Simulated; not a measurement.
## Electronic structure of BP in real space

The calculation's input:

```
crystal:
  lattice:
    - [-0.3389966569, 2.2599777129, 2.2599777129]
    - [2.2599777129, -0.3389966569, 2.2599777129]
    - [1.920981056, 1.920981056, 0.0]
  atoms:
    - { symbol: B, position: [0.0, 0.0, 0.0] }
    - { symbol: P, position: [0.75, 0.75, 0.75] }
basis:
  ecutwfc: 520.0
kpoints:
  mp_grid: { grid: [10, 10, 10] }
hamiltonian:
  xc: pbesol
scf:
  occupations: { method: gaussian, width: 0.05 }
output:
  forces: true
  stress: true
  eigenvalues: true
  write_density: true
  write_potential: true
  elf: true
  volumetric_format: npy
relax:
  adjacent_minimum: "off"
  f_tol: 0.01
  max_steps: 30
```

Run with:

```sh
dft run input.yaml --threads 1 --pin off --max-ram 2048MiB --backend cpu --events-out ev --progress --plain --runs-dir out
```

Below, planes, directions and counts refer to the conventional cell (a = 2.72 Å, b = 3.68 Å, c = 4.52 Å, α = 90.00°, β = 90.00°, γ = 90.00°).

The fields are those of the relaxed geometry.

Space group Imm2; changed on purpose from its base cell (engineering shear strain xz -0.3000, normal strain along z +0.0000); computed pressure about 2 GPa in this cell.

Theory: DFT PBEsol, scalar-relativistic, plane waves, PAW.

In a PAW calculation such maps are meaningful between the atoms, not at the nuclei.

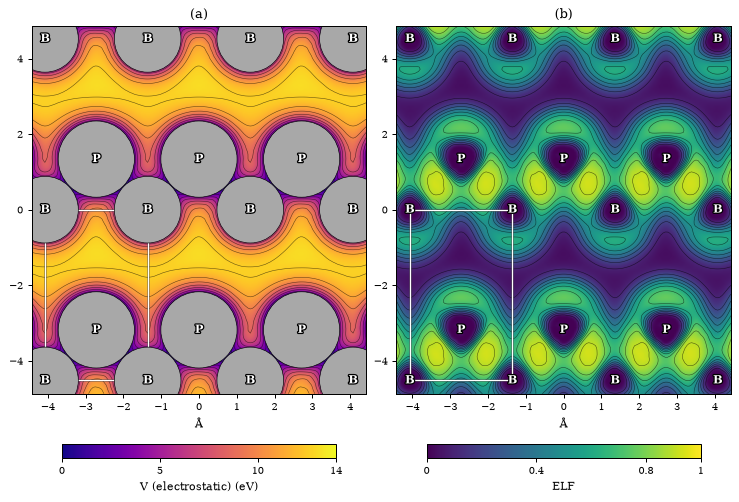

Figure 1. (a) electrostatic potential (local pseudopotential plus Hartree) felt by an electron; (b) electron localisation function on the (010) plane of the conventional cell. Grey discs cover the atomic cores in the potential map.

> What do the fields say about this system?

The section cuts through B and P sites.
B–P (1.91 Å): the ELF peaks at about 0.95 between the atoms.
Outside the cores the potential energy rises away from the atoms and is highest about 1.8 Å from the nearest atoms; its zero is arbitrary.

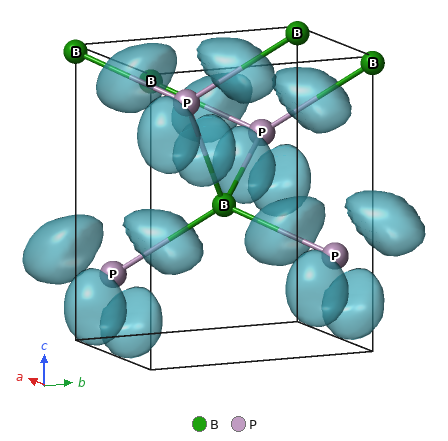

Figure 2. Isosurface of the electron localisation function at 0.8 (cyan), seen at an oblique angle. Core shells and regions of very low density are left out. Sticks mark near contacts.

> What do the ELF domains correspond to?

At this value the surface marks out eight regions between bonded B–P atoms, counted in one cell of 4 atoms. Regions shared between cells count once.


 B–P (2.06 Å): the ELF peaks at about 0.95 between the atoms.

> Metal or insulator at this level of theory?

It has no gap at the Fermi level at this level of theory.

Timing: the PBEsol relaxation behind this (2 atoms in its input) took 30 s (wall time) on one thread of Arm Neoverse V2, with a peak memory of 0.35 GiB. The host was shared, so the time is rough. The program was a development build.
